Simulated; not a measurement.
LiVS₂

Input file:

```
crystal:
  lattice:
    - [3.580917233, 0.0, 0.0]
    - [-1.7904586165, 3.1011652926, 0.0]
    - [0.0, 0.0, 6.2783083249]
  atoms:
    - { symbol: Li, position: [0.0, 0.0, 0.5] }
    - { symbol: V, position: [0.0, 0.0, 0.0], spin: 1.84 }
    - { symbol: S, position: [0.3333333333, 0.6666666667, 0.2230515231] }
    - { symbol: S, position: [0.6666666667, 0.3333333333, 0.7769484769] }
basis:
  ecutwfc: 420
kpoints:
  mp_grid: { grid: [15, 15, 8] }
hamiltonian:
  xc: pbe
scf:
  occupations: { method: gaussian, width: 0.1 }
output:
  forces: true
  stress: true
  eigenvalues: true
  populations: true
  write_density: true
  write_potential: true
  elf: true
  volumetric_format: npy
magnetization:
  spin_polarized: true
relax:
  adjacent_minimum: "off"
  f_tol: 0.01
  max_steps: 30
  cell: { stress_tol: 0.1, fix: [volume] }
```

Launched as:

```sh
dft run input.yaml --threads 1 --pin off --max-ram 2560MiB --backend cpu --events-out ev --progress --plain --runs-dir out
```

Below, planes, directions and counts refer to the conventional cell (a = 3.57 Å, b = 3.57 Å, c = 6.30 Å, α = 90.00°, β = 90.00°, γ = 120.00°).

The fields are those of the run's last geometry, not of the input's.

Space group P-3m1; changed on purpose from its base cell (volume × 1.10, shape and atoms relaxed); computed pressure about −5 GPa in this cell; spin-polarised.

Method: DFT PBE, scalar-relativistic, plane waves, PAW.

### What will maps of the valence pseudo-density, electron localisation function and spin density show?

V–S (2.48 Å): ρ at the midpoint is about 0.41 e/Å³; the ELF peaks at about 0.90 in the valence shell of S, 0.8 Å from its nucleus, and is about 0.50 at the midpoint.
Li–S (2.72 Å): the density is about 0.18 e/Å³ at the midpoint; the ELF peaks at about 0.90 in the valence shell of S, 0.9 Å from its nucleus, and is about 0.70 at the midpoint.
The spin density sits on V: +1.7 μB in one cell of 4 atoms: parallel moments, as they must be, since the calculation's own cell holds one magnetic site. The cell of the calculation (4 atoms) carries 2.0 μB of net spin moment.

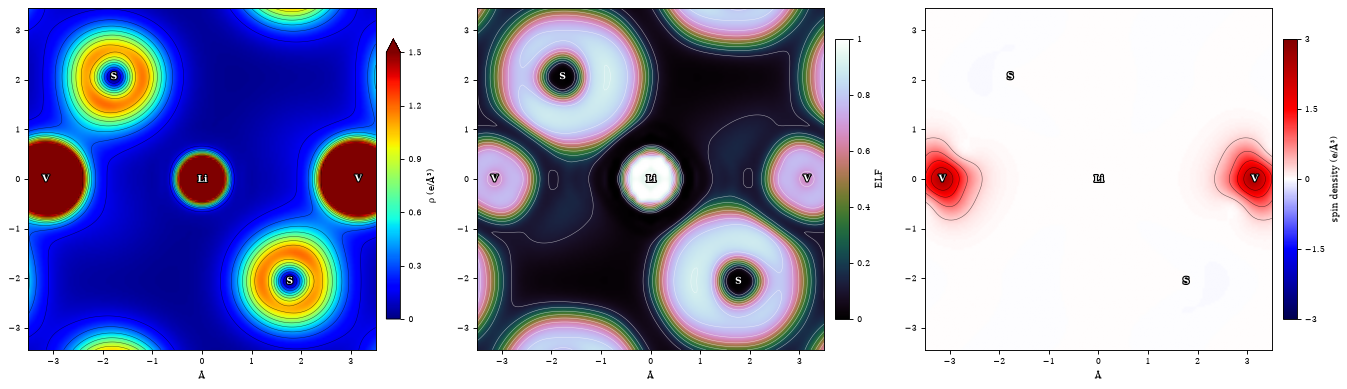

Computed valence pseudo-density, electron localisation function and spin density on the (110) plane of the conventional cell, in this order. 

In a PAW calculation such maps are meaningful between the atoms, not at the nuclei.

Timing: the PBE fixed-volume relaxation behind this (4 atoms in its input) took 2.1 min on one thread of Arm Neoverse V2. The host was shared with other jobs. The program was a development build.
